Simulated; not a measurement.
# Two runs on TiSi

System: TiSi (2 atoms in the cell).
Method of run 1: Kohn-Sham DFT of a periodic cell, PBE with D3(BJ), built-in PAW, no spin polarisation.

The structure derives from a Materials Project entry. Text and figures count atoms from 1; the logs count them from 0 in places.

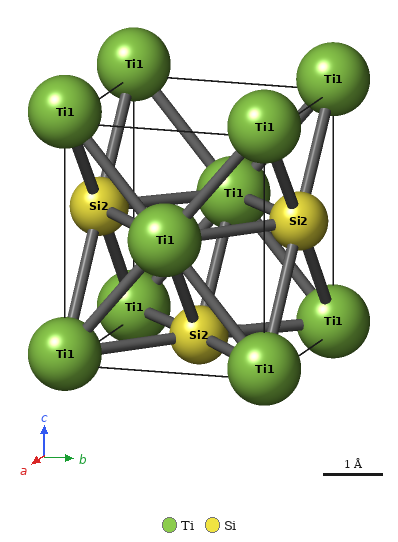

**Figure 1.** The starting structure (ball-and-stick view of the cell 2 times as large as that of the calculation, set on its symmetry axes, seen slightly off an axis; atoms are numbered from 1 in the order of the input). An atom can appear more than once, as a periodic image.

Input file, run 1:
```yaml
crystal:
  lattice:
    - [3.798949, 0.0, 0.0]
    - [0.0, 1.806697, 2.139481]
    - [0.0, -1.806697, 2.139481]
  atoms:
    - { symbol: Ti, position: [0.0, 0.044836, 0.044836] }
    - { symbol: Si, position: [0.5, 0.556664, 0.556664] }
hamiltonian:
  xc: pbe
  pseudopotentials: { kind: paw }
  dispersion: d3bj
kpoints:
  mp_grid: { grid: [7, 10, 10] }
scf:
  occupations: { method: fermi_dirac, width: 0.05 }
output:
  forces: true
  stress: true
  eigenvalues: true
relax:
  f_tol: 0.01
  max_steps: 40
  cell: { stress_tol: 0.05 }
```

Launched with:
```bash
dft run input.yaml --threads 2 --pin off --max-ram 5632MiB --backend cpu --events-out ev --progress --plain --runs-dir out
```

Hardware: 2 threads of Arm Neoverse V2, 24 GiB of memory available, shared host.

Output, shortened to warnings, some set-up lines, iterations and results (run 1):
```
Basis set: ecut = 420 eV, 573 PW (Γ), exchange–correlation on 54×40×40 points (8 copies of the dense FFT grid, shifted against one another)
Symmetry: 4 space group operations
k-points: 124 of 700 (time reversal used)
Initial density: superposition of atomic densities (neutral atoms: chi_scale 0, normalization atom), corrected by the library's trained network
[...]
SCF iter   1: F=—  HF=-3137.666274 eV  |F-HF|=—  |Δ(HF+E_count)|=         —  Δρ=4.38e-3  dr2=4.41e-3  ethr=1.77e-3  ⟨swp⟩=5.0  Hψ=8051  notcnv=0
SCF iter   2: F=—  HF=-3137.665460 eV  |F-HF|=—  |Δ(HF+E_count)|=   8.14e-4  Δρ=2.47e-3  dr2=1.72e-3  ethr=2.75e-5  ⟨swp⟩=1.0  Hψ=2489  notcnv=0
SCF iter   3: F=—  HF=-3137.665247 eV  |F-HF|=—  |Δ(HF+E_count)|=   2.13e-4  Δρ=2.60e-4  dr2=3.64e-5  ethr=1.08e-5  ⟨swp⟩=2.2  Hψ=1936  notcnv=0
SCF iter   4: F=—  HF=-3137.665199 eV  |F-HF|=—  |Δ(HF+E_count)|=   4.79e-5  Δρ=6.50e-5  dr2=8.79e-7  ethr=2.28e-7  ⟨swp⟩=2.0  Hψ=1964  notcnv=0
SCF iter   5: F=-3137.665199 eV  HF=-3137.665199 eV  |F-HF|=3.11e-8  |Δ(HF+E_count)|=   1.45e-8  Δρ=1.52e-5  dr2=5.58e-8  ethr=5.50e-9  ⟨swp⟩=2.4  Hψ=2214  notcnv=0
[... 46 lines ...]
SCF iter   4: F=—  HF=-3137.703361 eV  |F-HF|=—  |Δ(HF+E_count)|=   1.11e-9  Δρ=1.04e-6  dr2=6.98e-11  ethr=1.16e-11  ⟨swp⟩=2.8  Hψ=2481  notcnv=0
SCF iter   5: F=-3137.703361 eV  HF=-3137.703361 eV  |F-HF|=2.27e-12  |Δ(HF+E_count)|=  1.20e-10  Δρ=1.77e-7  dr2=2.67e-12  ethr=1.00e-12  ⟨swp⟩=1.1  Hψ=1598  notcnv=0
SCF iter   6: F=-3137.703361 eV  HF=-3137.703361 eV  |F-HF|=1.36e-12  |Δ(HF+E_count)|=  2.27e-12  Δρ=1.68e-8  dr2=3.44e-14  ethr=1.00e-12  ⟨swp⟩=3.1  Hψ=5491  notcnv=0
SCF 7 converged in 6 iterations: F = -3137.703361 eV  dr2 = 3.44e-14
relax step   7: F+E_penalty+E_count = -3137.70336148 eV  Δ(F+E_penalty+E_count) = +2.715e-4 eV  max|allowed force component| = 2.650e-4 eV/Å  Δτ_max = 0.0000 Å  P = +0.007 …
basis re-selected at this cell: Δ(F+E_penalty+E_count) = +2.715e-4 eV, ΔP = +0.003 GPa vs the last step (what re-selecting the basis moved, of the pressure what is left beyond the Pulay correction that the steps carried, after the strain that the cell walked since its last selection, with what the …
SCF converged after 6 iterations
Free energy (F): -3137.703361 eV
Harris-Foulkes:  -3137.703361 eV  (|F-HF|=1.36e-12)
Internal energy: -3137.694880 eV  (E = F + TS)
E sigma→0 (E₀):  -3137.699121 eV
Entropy (-TS):   -0.008481 eV (-4.241 meV/atom)
Fermi energy:    14.229306 eV
--- Per-component energies (eV) ---
  E_band       = -115.069998
  E_kinetic    = 319.422312
  E_local      = -935.677668  (includes V_loc(G=0)·N_el)
  E_nonlocal   = 34.067880
  E_hartree    = 407.241391
  E_xc         = -155.644077
  E_vxc        = -172.763150  (∫ρ·V_xc dr)
  E_paw        = -1561.113476  (= ΣΔE_a)
  E_vpaw       = -174.602286  (= ΣTr[D̂ρ^β])
  E_aug_tail   = 0.000131  (compensation charges beyond the density's cutoff)
  E_ewald      = -1244.804826
  E_disp       = -1.186547  (pairwise vdW)
  E_smearing   = -0.008481  (= −TS)
  E_closure    = -0.000000  (closes the sum)
  Σ components = -3137.703361   (vs F -3137.703361, Δ=0.00e0)
--- Forces (eV/Å), atoms counted from 1 ---
  atom   1  Ti     0.00000000    -0.00000000     0.00026497
  atom   2  Si    -0.00000000     0.00000000    -0.00026497
  max |Σ_I F_I| component: 1.96e-10 eV/Å
--- Stress (GPa, compression-positive) ---
        0.014600       0.000000      -0.000000
        0.000000      -0.000169       0.000000
       -0.000000       0.000000       0.005283
  P = ⅓ Tr σ = 0.0066 GPa (0.066 kbar)
--- Relaxed structure (6 steps of the walk, 6 accepted, 1 SCFs on fresh bases) ---
  F+E_penalty+E_count = -3137.70336148 eV   max|allowed force component| = 2.650e-4 eV/Å   (the final SCF, on the basis selected at the relaxed cell)
  cell:  # Å, volume = 27.7693 Å³
    - [3.7933150854172344, 2.039161899049608e-18, 9.552778255596912e-18]
    - [6.349686521348393e-18, 1.7892269827465774, 2.0457381254040077]
    - [4.4101249818135216e-18, -1.7892269827465774, 2.0457381254040077]
  atoms:
    - { symbol: Ti, position: [-3.6842745597899674e-19, 0.050728461949096415, 0.050728461949096415] }
    - { symbol: Si, position: [0.5, 0.5507715380509037, 0.5507715380509037] }
```

The input of run 2 differs as follows (lines with − go, lines with + come):
```diff
-  dispersion: d3bj
+  dispersion: d4
```

What does this change do to the results?

The total energies belong to different models, so their difference says nothing on which is more stable or more accurate. The volume per atom goes from 13.88 to 14.20 Å³. The number of SCF iterations is the same.

Output, shortened to warnings, some set-up lines, iterations and results (run 2):
```
Basis set: ecut = 420 eV, 573 PW (Γ), exchange–correlation on 54×40×40 points (8 copies of the dense FFT grid, shifted against one another)
Symmetry: 4 space group operations
k-points: 124 of 700 (time reversal used)
Initial density: superposition of atomic densities (neutral atoms: chi_scale 0, normalization atom), corrected by the library's trained network
[...]
SCF iter   1: F=—  HF=-3137.234486 eV  |F-HF|=—  |Δ(HF+E_count)|=         —  Δρ=4.38e-3  dr2=4.41e-3  ethr=1.77e-3  ⟨swp⟩=5.0  Hψ=8051  notcnv=0
SCF iter   2: F=—  HF=-3137.233672 eV  |F-HF|=—  |Δ(HF+E_count)|=   8.14e-4  Δρ=2.47e-3  dr2=1.72e-3  ethr=2.75e-5  ⟨swp⟩=1.0  Hψ=2489  notcnv=0
SCF iter   3: F=—  HF=-3137.233459 eV  |F-HF|=—  |Δ(HF+E_count)|=   2.13e-4  Δρ=2.60e-4  dr2=3.64e-5  ethr=1.08e-5  ⟨swp⟩=2.2  Hψ=1936  notcnv=0
SCF iter   4: F=—  HF=-3137.233411 eV  |F-HF|=—  |Δ(HF+E_count)|=   4.79e-5  Δρ=6.50e-5  dr2=8.79e-7  ethr=2.28e-7  ⟨swp⟩=2.0  Hψ=1964  notcnv=0
SCF iter   5: F=-3137.233411 eV  HF=-3137.233411 eV  |F-HF|=3.11e-8  |Δ(HF+E_count)|=   1.45e-8  Δρ=1.52e-5  dr2=5.58e-8  ethr=5.50e-9  ⟨swp⟩=2.4  Hψ=2214  notcnv=0
[... 46 lines ...]
SCF iter   4: F=—  HF=-3137.248664 eV  |F-HF|=—  |Δ(HF+E_count)|=  4.19e-10  Δρ=8.31e-7  dr2=4.88e-11  ethr=8.27e-12  ⟨swp⟩=2.5  Hψ=2245  notcnv=0
SCF iter   5: F=-3137.248664 eV  HF=-3137.248664 eV  |F-HF|=1.36e-12  |Δ(HF+E_count)|=  8.32e-11  Δρ=1.02e-7  dr2=2.15e-12  ethr=1.00e-12  ⟨swp⟩=1.2  Hψ=1600  notcnv=0
SCF iter   6: F=-3137.248664 eV  HF=-3137.248664 eV  |F-HF|=0.00e0  |Δ(HF+E_count)|=  4.55e-13  Δρ=2.26e-8  dr2=5.81e-14  ethr=1.00e-12  ⟨swp⟩=3.2  Hψ=5294  notcnv=0
SCF 7 converged in 6 iterations: F = -3137.248664 eV  dr2 = 5.81e-14
relax step   7: F+E_penalty+E_count = -3137.24866383 eV  Δ(F+E_penalty+E_count) = +1.620e-4 eV  max|allowed force component| = 2.700e-5 eV/Å  Δτ_max = 0.0000 Å  P = +0.003 …
basis re-selected at this cell: Δ(F+E_penalty+E_count) = +1.620e-4 eV, ΔP = +0.001 GPa vs the last step (what re-selecting the basis moved, of the pressure what is left beyond the Pulay correction that the steps carried, after the strain that the cell walked since its last selection, with what the …
SCF converged after 6 iterations
Free energy (F): -3137.248664 eV
Harris-Foulkes:  -3137.248664 eV  (|F-HF|=0.00e0)
Internal energy: -3137.239845 eV  (E = F + TS)
E sigma→0 (E₀):  -3137.244254 eV
Entropy (-TS):   -0.008819 eV (-4.409 meV/atom)
Fermi energy:    13.824016 eV
--- Per-component energies (eV) ---
  E_band       = -120.991181
  E_kinetic    = 318.210641
  E_local      = -945.447909  (includes V_loc(G=0)·N_el)
  E_nonlocal   = 33.964290
  E_hartree    = 409.425990
  E_xc         = -155.244234
  E_vxc        = -172.220999  (∫ρ·V_xc dr)
  E_paw        = -1560.939248  (= ΣΔE_a)
  E_vpaw       = -174.349328  (= ΣTr[D̂ρ^β])
  E_aug_tail   = 0.000142  (compensation charges beyond the density's cutoff)
  E_ewald      = -1236.499319
  E_disp       = -0.710199  (pairwise vdW)
  E_smearing   = -0.008819  (= −TS)
  E_closure    = 0.000000  (closes the sum)
  Σ components = -3137.248664   (vs F -3137.248664, Δ=0.00e0)
--- Forces (eV/Å), atoms counted from 1 ---
  atom   1  Ti     0.00000000    -0.00000000     0.00002699
  atom   2  Si    -0.00000000     0.00000000    -0.00002700
  max |Σ_I F_I| component: 3.23e-9 eV/Å
--- Stress (GPa, compression-positive) ---
        0.001733       0.000000       0.000000
        0.000000       0.001160       0.000000
        0.000000       0.000000       0.005295
  P = ⅓ Tr σ = 0.0027 GPa (0.027 kbar)
--- Relaxed structure (6 steps of the walk, 6 accepted, 1 SCFs on fresh bases) ---
  F+E_penalty+E_count = -3137.24866383 eV   max|allowed force component| = 2.700e-5 eV/Å   (the final SCF, on the basis selected at the relaxed cell)
  cell:  # Å, volume = 28.4001 Å³
    - [3.798514428148177, 9.447466060689154e-19, 6.0395300825776076e-18]
    - [3.850625717678261e-18, 1.798603116176539, 2.0784529185403464]
    - [2.952024099733461e-18, -1.798603116176539, 2.0784529185403464]
  atoms:
    - { symbol: Ti, position: [-3.696138004937289e-19, 0.05074743580622387, 0.05074743580622387] }
    - { symbol: Si, position: [0.49999999999999994, 0.5507525641937762, 0.5507525641937762] }
```

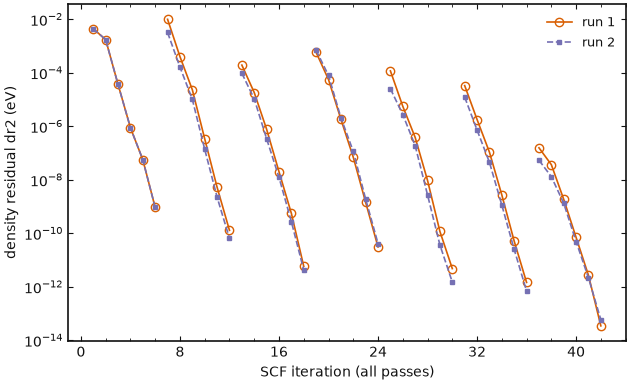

**Figure 2.** Convergence of the two runs: density residual dr2 against the SCF iteration. A break in a curve parts two SCF passes. Run 1 takes 42 iterations in all, and run 2 takes 42.

The two runs side by side:

```tsv
quantity	run 1	run 2
outcome	converged	converged
free energy per atom (eV)	−1568.8517	−1568.6243
energy per atom, smearing taken to zero (eV)	−1568.8496	−1568.6221
gap on the mesh (eV)	0.00	0.00
pressure (GPa)	0.01	0.00
volume per atom (Å³)	13.88	14.20
largest force (eV/Å)	0.000	0.000
SCF iterations	42	42
irreducible k-points	124	124
wall time (shared host)	19 s	20 s
```
